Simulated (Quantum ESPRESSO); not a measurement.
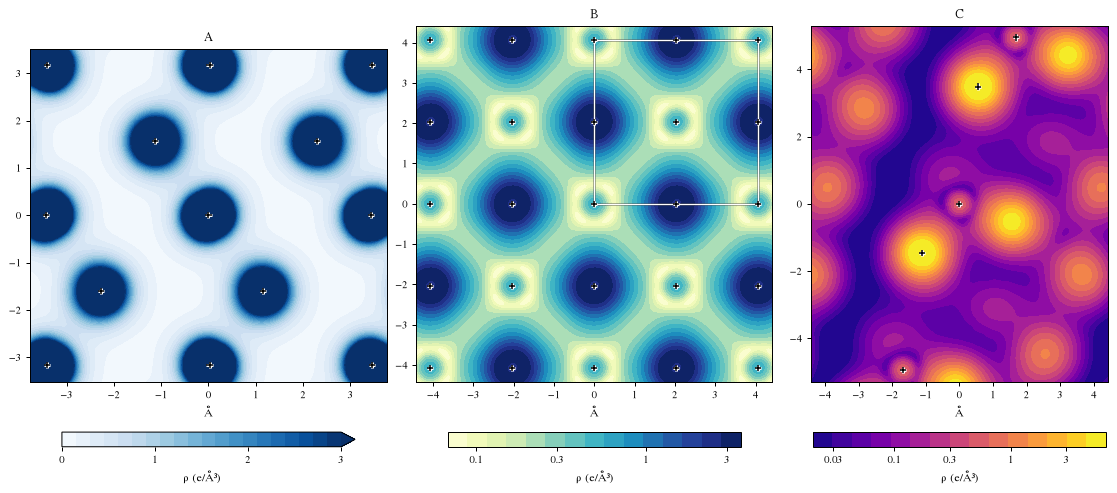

The valence pseudo-density of 3 systems, each on a plane through atoms (crosses mark nuclei in the plane).

Method: Quantum ESPRESSO 7.5, Kohn-Sham DFT of a periodic cell, PBE, SSSP 1.3 efficiency PBE.

System 1: AlN, the (001) plane of the conventional cell. Space group Fm-3m; a cell that goes back to a database of computed crystals (as listed there, or changed since), not necessarily the ambient phase.

System 2: CuO, the (101̄) plane of the conventional cell. Space group Cc; not relaxed (largest force 0.8 eV/Å); computed pressure about 5 GPa in this cell.

```yaml
crystal:
  lattice:
    - [4.68930, 0.00000, 0.00000]
    - [0.00000, 3.42680, 0.00000]
    - [-0.86055, 0.00000, 5.05944]
  atoms:
    - { symbol: Cu, position: [0.25000, 0.24680, 0.00000] }
    - { symbol: Cu, position: [0.75000, 0.74680, 0.00000] }
    - { symbol: Cu, position: [0.25000, 0.75320, 0.50000] }
    - { symbol: Cu, position: [0.75000, 0.25320, 0.50000] }
    - { symbol: O, position: [0.48850, 0.91710, 0.25370] }
    - { symbol: O, position: [0.98850, 0.41710, 0.25370] }
    - { symbol: O, position: [0.48850, 0.08290, 0.75370] }
    - { symbol: O, position: [0.98850, 0.58290, 0.75370] }
```

System 3: Al2O3, the (111) plane of the conventional cell. Space group P-3m1; a cell that goes back to a database of computed crystals (as listed there, or changed since), not necessarily the ambient phase.

Q: Which map belongs to which system?

A: Panel A is system 2, CuO: the plane holds Cu and O. Cu–O (1.93 Å): ρ at the midpoint is about 0.65 e/Å³. Panel B is system 1, AlN: the plane holds Al and N. Al–N (2.03 Å): ρ at the midpoint is about 0.51 e/Å³. Panel C is system 3, Al2O3: the plane holds Al and O. Al–O (1.84 Å): ρ is about 0.66 e/Å³ halfway.

Run times: 3 timed runs behind this (PBE single point; inputs of 2 to 5 atoms) needed 17 to 62 s of wall time each, on 1 to 2 threads or MPI ranks of Arm Neoverse V1 or Intel Xeon Platinum 8259CL (Skylake/Cascade Lake). The hosts were shared, so the times are rough.
